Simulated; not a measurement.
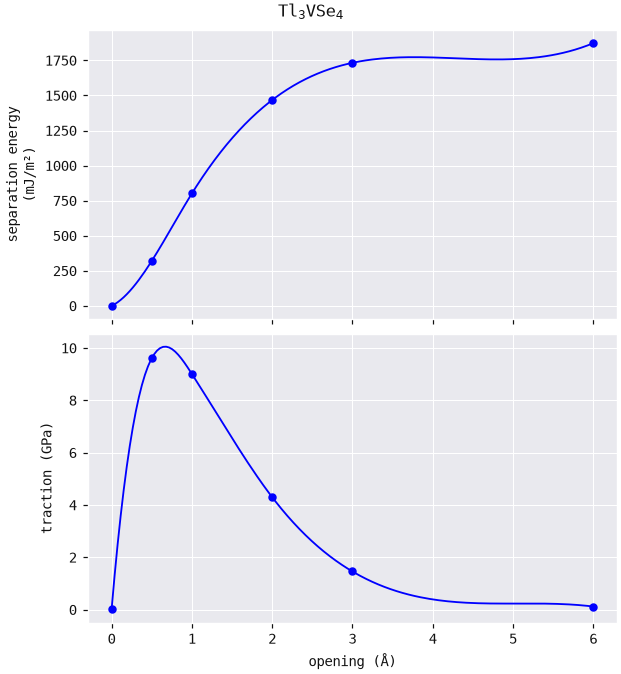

The picture above shows the separation energy and traction against opening for Tl₃VSe₄, space group I-43m (No. 217).

The given structure:
```yaml
crystal:
  lattice:
    - [-3.85732, 3.85732, -3.85732]
    - [-3.85732, -3.85732, 3.85732]
    - [0.00000, 7.71463, 7.71463]
  atoms:
    - { symbol: V, position: [0.00000, 0.00000, 0.91430] }
    - { symbol: V, position: [0.50000, 0.50000, 0.41430] }
    - { symbol: Tl, position: [0.75000, 0.25000, 0.16430] }
    - { symbol: Tl, position: [0.25000, 0.75000, 0.66430] }
    - { symbol: Tl, position: [0.25000, 0.75000, 0.16430] }
    - { symbol: Tl, position: [0.75000, 0.25000, 0.66430] }
    - { symbol: Tl, position: [0.50000, 0.50000, 0.91430] }
    - { symbol: Tl, position: [0.00000, 0.00000, 0.41430] }
    - { symbol: Se, position: [0.67138, 0.67138, 0.24292] }
    - { symbol: Se, position: [0.17138, 0.17138, 0.74292] }
    - { symbol: Se, position: [0.17138, 0.17138, 0.08568] }
    - { symbol: Se, position: [0.67138, 0.67138, 0.58568] }
    - { symbol: Se, position: [0.65724, 0.00000, 0.91430] }
    - { symbol: Se, position: [0.15724, 0.50000, 0.41430] }
    - { symbol: Se, position: [0.00000, 0.65724, 0.91430] }
    - { symbol: Se, position: [0.50000, 0.15724, 0.41430] }
```

Method: rigid opening of a crystal across a plane by lengthening cell vector c along the normal, one cut a cell, unrelaxed, by plane-wave density functional theory with PAW datasets, free energies less that of the undisturbed cell; scalar-relativistic. Level: PBE with D3(BJ), no spin polarisation.

- wave cutoff: 420 eV
- k mesh: 4×4×3
- occupations: Gaussian
- smearing width: 0.05 eV
- k shift: (0, 0, 0) (mesh steps)
- start: relaxed
- height of the cut: 0 (fraction of cell vector c)

### How does the separation energy vary with opening?

It rises from 0.0 mJ/m² at opening 0.0 Å to 1873.0 mJ/m² at 6.0 Å.

### What does the traction do across the range?

It goes from 0.01 GPa at opening 0.0 Å to 0.12 GPa at 6.0 Å, not monotonically, with a high of 9.61 GPa at 0.5 Å.

### What does the calculation give for the greatest sampled traction?

9.61 GPa.

### What does the calculation give for the opening at greatest traction?

0.5 Å.

### What does the calculation give for the spacing at cut?

1.87 Å.

Note: gap closes along the scan on a mesh chosen for the insulator; no spin polarisation, a magnetic state may lie lower; odd k mesh can miss points on the zone edge.

Run times: 6 of the runs behind this (PBE+D3(BJ) single point; inputs of 16 atoms) took 40 s to 2.3 min of wall time each (median 90 s), on 2 threads of Arm Neoverse V2. Launch command: `dft run input.yaml --threads 2 --pin off --max-ram 5120MiB --backend cpu --events-out ev --progress --plain --runs-dir out`. The hosts were shared, so the times are rough. The program was a development build.
